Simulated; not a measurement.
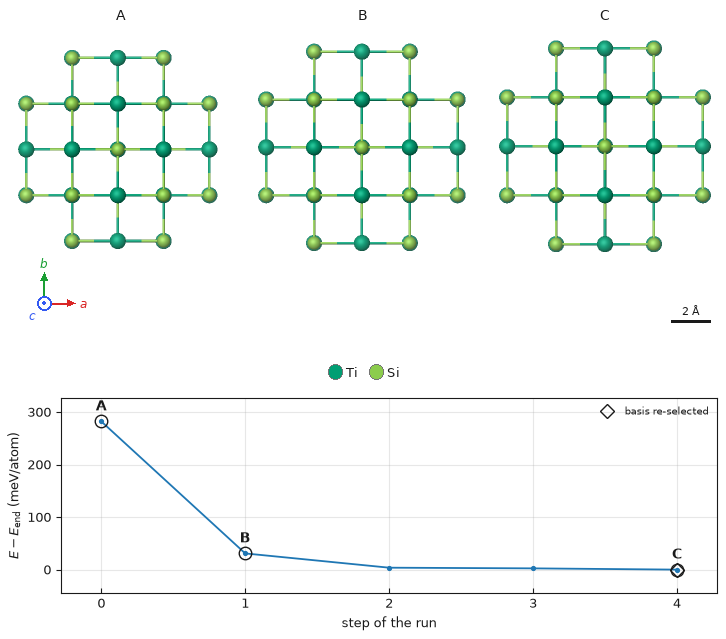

Frames of a relaxation of a crystal of TiSi (a generated structure, set up in Fm-3m) (coarse preliminary run), marked on the history of the run. A ball-and-stick model of the conventional cell (4 times the calculation's cell), seen along the c axis. Lengths and directions refer to the drawn axes.

Case: C → Si on all its sites, cell and atoms relaxed.

The calculation used an electronic-structure code, DFT PBEsol, scalar-relativistic, plane waves, PAW. Set-up: plane-wave cutoff 420 eV; k-point mesh 8 × 8 × 8; occupations gaussian; smearing width 0.1 eV; no spin polarisation; cell and atoms relaxed; force threshold 0.05 eV/Å; at most 60 steps.

Describe the path.

The atoms keep their places relative to the cell (all moves are under 0.005 Å). The volume changes by +22.1 %, with a = b = c 4.709 → 5.033 Å (+6.9 %). Among the contacts that change: Si–Ti 2.354 → 2.517 Å. The space group stays Fm-3m (No. 225). After 3 accepted moves (4 points after the start) the energy has fallen by 282 meV per atom. All forces vanish by symmetry, so only the cell relaxes. Pressure: 36.39 GPa at the start and 0.21 GPa at the end. The SCF was repeated once at an unchanged geometry on a basis and grid sized afresh for the cell, which shifted the energy by 2.4 meV per atom at most. The run took 3.3 s on 1 thread of Intel(R) Xeon(R) Platinum 8488C (Sapphire Rapids) (shared host), peak memory 0.36 GiB. Energy changes below include the shifts from bases selected anew. From step 0 to 1: volume +14.2 %, energy −251 meV per atom. From step 1 to 4: volume +6.9 %, energy −30.8 meV per atom.

```tsv
step	E − E(0), meV/atom	pressure, GPa	volume, Å³/atom	note
0	0.00	36.39	13.051	
1	-251.18	9.49	14.910	
2	-278.33	1.89	15.698	
3	-279.62	-0.10	15.939	
4	-282.01	0.21	15.939	same geometry, new basis
```
